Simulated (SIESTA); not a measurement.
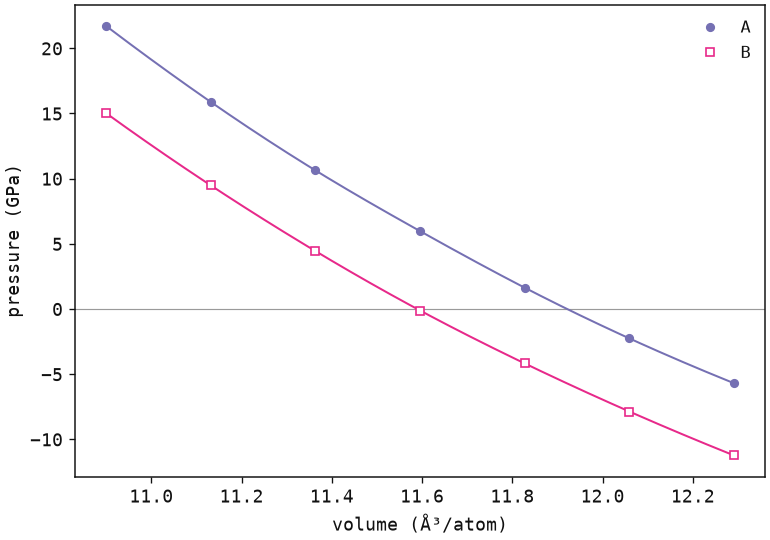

Plotted: pressure against volume, with one curve for each functional, for Ti₂O (space group P-3m1). The labels are replaced by letters. In alphabetical order the cases are: LDA; PBEsol.

Calculation (SIESTA 5.4.2): DFT in numerical atomic orbitals with pseudopotentials, no spin polarisation; energies at scaled volumes of the given cell, shape and fractions fixed, counted from the fit's minimum, third-order Birch-Murnaghan fit. All runs: no spin polarisation.

```csv
setting,value
k mesh,10×10×6
occupations,Fermi–Dirac
smearing width,0.05 eV
potentials,"PseudoDojo 0.4 standard, converted to PSML, two zetas on semicore shells"
```

### Which letter stands for which functional?

A: PBEsol; B: LDA.

Note: mulliken charges mean little with such far-reaching orbitals; the atomic fractions, and in a volume scan the shape, are frozen while scaling, which makes layered, chain and framework solids too stiff.

Cost: 14 of the runs behind this (SIESTA; inputs of 3 atoms) needed 79 s to 9.9 min of wall time each (median 84 s), on one thread of Intel Xeon 6975P-C (Granite Rapids). The hosts were shared, so the times are rough.
